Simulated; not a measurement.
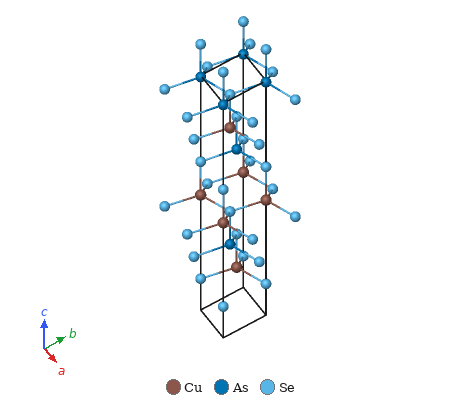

CuAsSe2, space group R3m:H (No. 160), a = 4.332 Å, b = 4.332 Å, c = 17.103 Å, α = 90.00°, β = 90.00°, γ = 120.00°

```json
{"site": "Cu", "Wyckoff": "3a", "x": "0.3333", "y": "0.6667", "z": "0.1575"}
{"site": "As", "Wyckoff": "3a", "x": "0.6667", "y": "0.3333", "z": "0.3272"}
{"site": "Se1", "Wyckoff": "3a", "x": "0.0000", "y": "0.0000", "z": "0.1336"}
{"site": "Se2", "Wyckoff": "3a", "x": "0.3333", "y": "0.6667", "z": "0.2994"}
```

Origin: coordinates from a relaxation with DFT PBE+D3(BJ), scalar-relativistic, plane waves, PAW.

**How is the cell volume shared among the sites in a plain Voronoi partition?**

| site | faces above 1 % of the sphere | volume (Å³) | solid angle by neighbour (%) |
| --- | --- | --- | --- |
| Cu | 13 | 23.18 | Se 87 As 13 Cu 0 |
| As | 13 | 23.14 | Se 87 Cu 13 As 0 |
| Se1 | 13 | 23.05 | Cu 62 As 25 Se 13 |
| Se2 | 13 | 23.28 | As 62 Cu 25 Se 13 |

Weighted by multiplicity the volumes add up to the cell volume, 278.0 Å³.

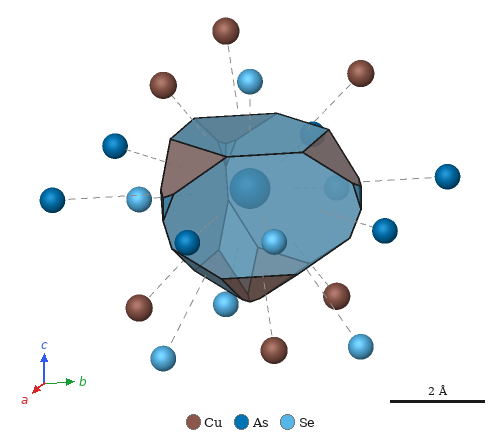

The computed Voronoi cell of As, with the neighbours that bound it.

The PBE+D3(BJ) cell relaxation behind this (4 atoms in its input) took 3.2 min on one thread (processor not recorded). Launch command: `dft run input.yaml --threads 1 --pin off --max-ram 2560MiB --backend cpu --events-out ev --progress --plain --runs-dir out`. The program was a development build.
